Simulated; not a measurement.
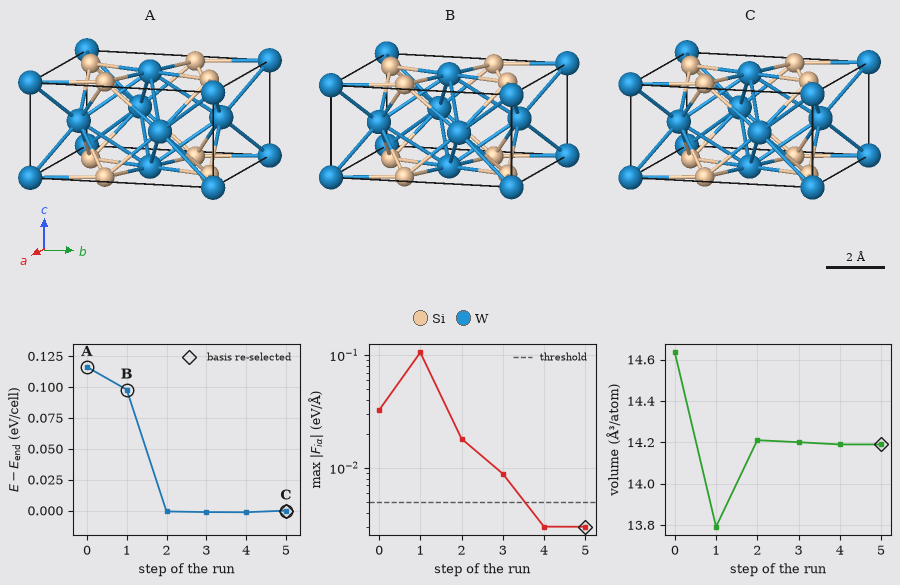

Frames of a relaxation of a crystal of Si2W3 (set up in P4/mbm), marked on the history of the run. The picture is a ball-and-stick view of the cell of the calculation, seen slightly off an axis.

Computed with DFT PBEsol, scalar-relativistic, plane waves, PAW.

Input file:
```yaml
crystal:
  lattice:
    - [6.615847, 0.0, 0.0]
    - [0.0, 6.615847, 0.0]
    - [0.0, 0.0, 3.343505]
  atoms:
    - { symbol: Si, position: [0.133998, 0.633998, 0.0] }
    - { symbol: Si, position: [0.866002, 0.366002, 0.0] }
    - { symbol: Si, position: [0.633998, 0.866002, 0.0] }
    - { symbol: Si, position: [0.366002, 0.133998, 0.0] }
    - { symbol: W, position: [0.5, 0.5, 0.0] }
    - { symbol: W, position: [0.0, 0.0, 0.0] }
    - { symbol: W, position: [0.659841, 0.159841, 0.5] }
    - { symbol: W, position: [0.340159, 0.840159, 0.5] }
    - { symbol: W, position: [0.159841, 0.340159, 0.5] }
    - { symbol: W, position: [0.840159, 0.659841, 0.5] }
basis:
  ecutwfc: 420
kpoints:
  mp_grid: { grid: [6, 6, 10] }
hamiltonian:
  xc: pbesol
scf:
  occupations: { method: gaussian, width: 0.1 }
output:
  forces: true
  stress: true
  eigenvalues: true
  write_density: true
  write_potential: true
  elf: true
  volumetric_format: npy
relax:
  adjacent_minimum: "off"
  f_tol: 0.005
  max_steps: 80
  cell: { stress_tol: 0.05 }
```

Run as
```bash
dft run input.yaml --threads 2 --pin off --max-ram 5120MiB --backend cpu --events-out ev --progress --plain --runs-dir out
```

What happens along the run?

Answer. The energy falls by 0.116 eV per cell of the calculation in 4 accepted moves (5 points after the start). Largest force component: 0.033 eV/Å at the start, 0.003 eV/Å at the end. The pressure goes from −7.67 to 0.00 GPa. At 1 point the geometry stayed and the basis and grid were re-selected for the new cell (energy shift of 1.3 meV per cell of the calculation at most each time). The atoms keep their places relative to the cell (all moves are under 0.005 Å). The drawn cell changes as follows: a = b 6.616 → 6.582 Å (−0.5 %), c 3.344 → 3.275 Å (−2.1 %); the volume changes by −3.0 %. Near-neighbour distances that change, for instance: Si1–W8 2.553 → 2.522 Å, W5–W10 2.996 → 2.967 Å, Si1–W10 2.570 → 2.540 Å, W7–W8 2.991 → 2.976 Å. The space group stays P4/mbm (No. 127). Cost: 43 s on 2 threads of AMD EPYC 9R45 96-Core Processor (Zen 5) (shared host), peak memory 0.76 GiB. Energy changes below include the shifts from bases selected anew. From step 0 to 1: volume −5.8 %, energy −18.3 meV per cell of the calculation. From step 1 to 5: volume +2.9 %, energy −97.9 meV per cell of the calculation.

```
step  E − E(0), meV/atom  largest force component, eV/Å  pressure, GPa  volume, Å³/atom                      note
   0                0.00                         0.0326          -7.67           14.634                          
   1               -1.83                         0.1058           8.15           13.792                          
   2              -11.69                         0.0182          -0.37           14.210                          
   3              -11.74                         0.0089          -0.21           14.201                          
   4              -11.75                         0.0030           0.01           14.190                          
   5              -11.62                         0.0030           0.00           14.190  same geometry, new basis
```
